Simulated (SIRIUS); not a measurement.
# Energy of In along an even scaling of the cell

System: In (P6₃/mmc, 2 atoms in the cell).
Method: Kohn-Sham DFT of a periodic cell, PBEsol, dojo-sr-pbesol-0.4.1-standard, no spin polarisation (SIRIUS 7.10.0).

The 7 runs differ only in the geometry, by an even scaling of the cell at fixed fractional positions. The structure derives from a Materials Project entry.

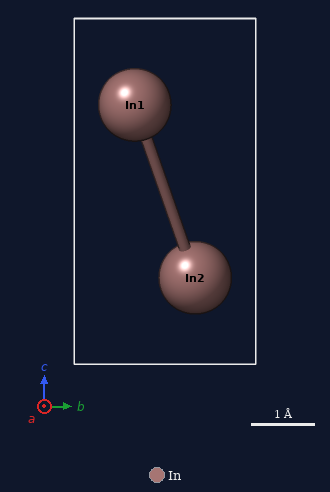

Figure 1. The structure of run 4 (ball-and-stick view of the cell of the calculation, along the a axis; atoms are numbered from 1 in the order of the input). An atom can appear more than once, as a periodic image.

### Input of run 4
```
{
  "control": {
    "processing_unit": "cpu",
    "verbosity": 2,
    "num_bands_to_print": 21,
    "print_forces": true,
    "print_stress": true
  },
  "parameters": {
    "electronic_structure_method": "pseudopotential",
    "xc_functionals": ["XC_GGA_X_PBE_SOL", "XC_GGA_C_PBE_SOL"],
    "gk_cutoff": 8.4,
    "pw_cutoff": 16.8,
    "ngridk": [9, 9, 5],
    "shiftk": [0, 0, 0],
    "smearing": "fermi_dirac",
    "smearing_width": 0.0018374661,
    "num_bands": 21,
    "num_mag_dims": 0,
    "num_dft_iter": 100,
    "energy_tol": 1e-08,
    "density_tol": 1e-06
  },
  "iterative_solver": {
    "type": "davidson",
    "min_tolerance": 1e-09,
    "tolerance_scale": [0.1, 0.25]
  },
  "mixer": {
    "type": "anderson",
    "beta": 0.7,
    "max_history": 8
  },
  "settings": {
    "tol_ne": 1e-10,
    "pseudo_grid_cutoff": 6.5
  },
  "unit_cell": {
    "lattice_vectors": [
      [1.0, 0.0, 0.0],
      [-0.5, 0.8660254038, 0.0],
      [0.0, 0.0, 1.651676826628]
    ],
    "lattice_vectors_scale": 6.3031527308,
    "atom_coordinate_units": "lattice",
    "atom_types": ["In"],
    "atom_files": {
      "In": "In.json"
    },
    "atoms": {
      "In": [
        [0.6666666667, 0.3333333333, 0.75],
        [0.3333333333, 0.6666666667, 0.25]
      ]
    }
  }
}
```

Command:
```bash
upf_to_json In.upf
OMP_NUM_THREADS=1 sirius.scf --input=sirius.json --output=out.json --task=0
```

Lattice vectors (Å) and fractional positions of run 4:
```
   3.335485    0.000000    0.000000
  -1.667742    2.888615    0.000000
   0.000000    0.000000    5.509143
In  0.666667  0.333333  0.750000
In  0.333333  0.666667  0.250000
```

Run 6 has the same physical settings and fractional positions; its lattice vectors (Å) are:
```
   3.379378    0.000000    0.000000
  -1.689689    2.926627    0.000000
   0.000000    0.000000    5.581640
```

### Results, with one run withheld

```csv
run,volume per atom (Å³),"free energy per atom, from the lowest run given (meV)",pressure (GPa)
1,24.948,2.69,1.33
2,25.478,0.00,0.31
3,26.009,0.48,−0.59
4,26.540,3.71,−1.35
5,27.071,9.29,−2.00
6,27.602,?,?
7,28.133,26.06,−3.03
```

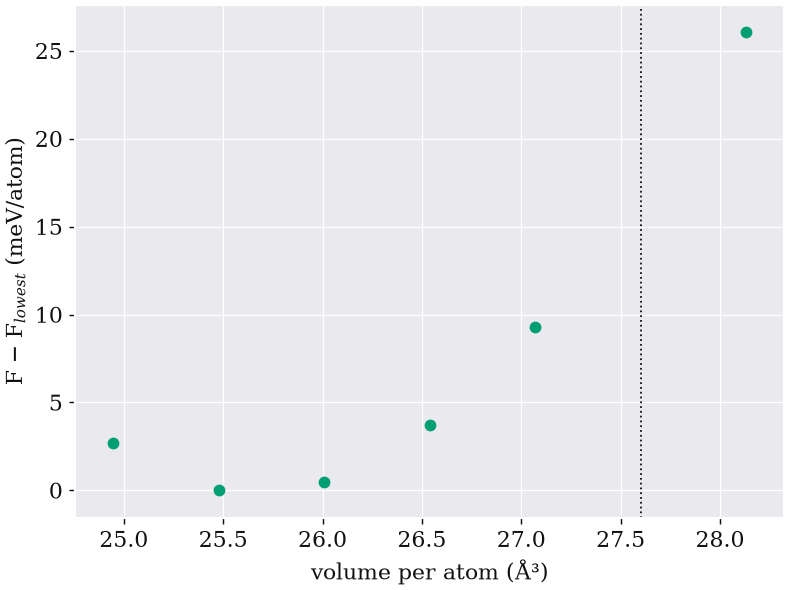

Figure 2. Free energy per atom of the runs given; the dotted line marks run 6.

Estimate the energy of run 6 from the others.

A cubic polynomial in V^(−2/3) (the Birch–Murnaghan form), fitted to the 6 runs given, misses them by at most 0.01 meV per atom. With x = V^(−2/3) − 0.11299 Å⁻², it reads F = 2.1339 − 2308.6 x + 5.6359e+05 x² + 6.698e+06 x³ (meV per atom). At run 6 it gives 16.83 meV per atom, and the run itself gives 16.83. The slope of the fit gives a pressure −dF/dV of −2.55 GPa there, and the run prints −2.55 GPa. The fit has its minimum at 25.653 Å³ per atom, where V d²F/dV² gives 44.3 GPa. Cell shape and fractional positions are held, so this is the stiffness under even scaling; the relaxed bulk modulus wasn't computed.

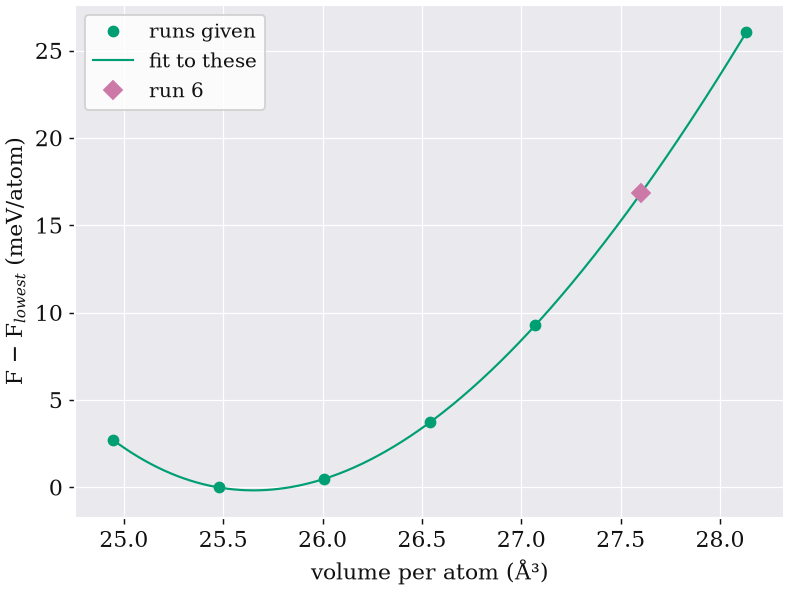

Figure 3. The fit and the withheld run.

### Some lines of the output (run 6)
```
[...]
[find] Free energy (E-TS)             :    -132.59311183 (Ha),    -265.18622367 (Ry)
[find] Efermi                         :       0.35520271
[find] Total energy                   :    -132.59252796 (Ha),    -265.18505593 (Ry)
[find] Free energy (E-TS)             :    -132.59311196 (Ha),    -265.18622392 (Ry)
[find] Efermi                         :       0.35520197
[find] Total energy                   :    -132.59252800 (Ha),    -265.18505600 (Ry)
[find] Free energy (E-TS)             :    -132.59311200 (Ha),    -265.18622400 (Ry)
[find] Efermi                         :       0.35520230
[find] Total energy                   :    -132.59252801 (Ha),    -265.18505603 (Ry)
[find] Free energy (E-TS)             :    -132.59311201 (Ha),    -265.18622401 (Ry)
[find] Efermi                         :       0.35520258
[find] Total energy                   :    -132.59252802 (Ha),    -265.18505604 (Ry)
[find] Free energy (E-TS)             :    -132.59311201 (Ha),    -265.18622402 (Ry)
[find] Efermi                         :       0.35520260
```

Time and hardware: 7 timed runs behind this (PBEsol single point; inputs of 2 atoms) took 53 to 65 s of wall time each (median 56 s), on one thread of Arm Neoverse V2. The hosts were shared with other jobs, which can slow a run.
